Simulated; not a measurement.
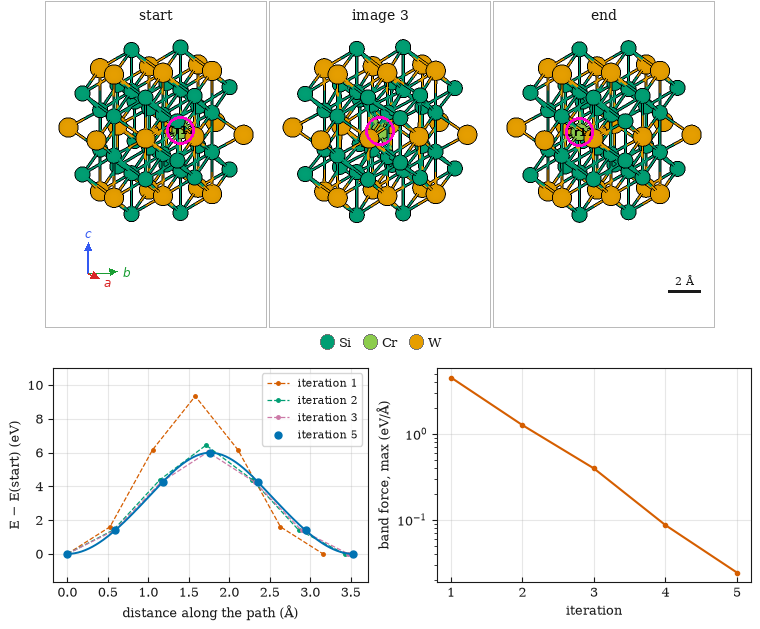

A nudged-elastic-band calculation for a defect cell of composition CrSi₁₆W₆ (23 atoms in the cell). Images are numbered from 0 (start) to 6 (end). The plot follows the band through its iterations. A ball-and-stick model of the atoms within 5.8 Å of the middle of the path, seen from a free direction. The moving atom is ringed, with any periodic copies. Bonds to atoms that aren't drawn are left out.

Level of theory: DFT PBE, scalar-relativistic, plane waves, PAW. Settings: plane-wave cutoff 420 eV; k-point mesh 4 × 4 × 3; Gaussian smearing 0.1 eV; 5 movable images; climbing image.

> Judge this run.

The run is converged, with reservations. The band converged in 5 iterations. The largest component of the band force went from 4.6 to 0.024 eV/Å. The climbing image converged on the top of the path. Its curvatures weren't checked. The first iteration put the highest image at 9.34 eV. The barrier is about 6.00 eV in both directions, with image 3 at the top; the ends have the same energy.

Limits of the set-up: the periodic images lie only 6.5 Å apart, so the values are limited by the cell's size.

Cost: the PBE path search behind this (23 atoms in its input) took 23 min on 4 threads of Intel Xeon at 2.5 GHz (Skylake/Cascade Lake), with a peak memory of 3.7 GiB. Command: `dft run input.yaml --threads 4 --pin off --max-ram 10240MiB --backend cpu --events-out ev --progress --plain --runs-dir out`. The host was shared, and the program was a development build.
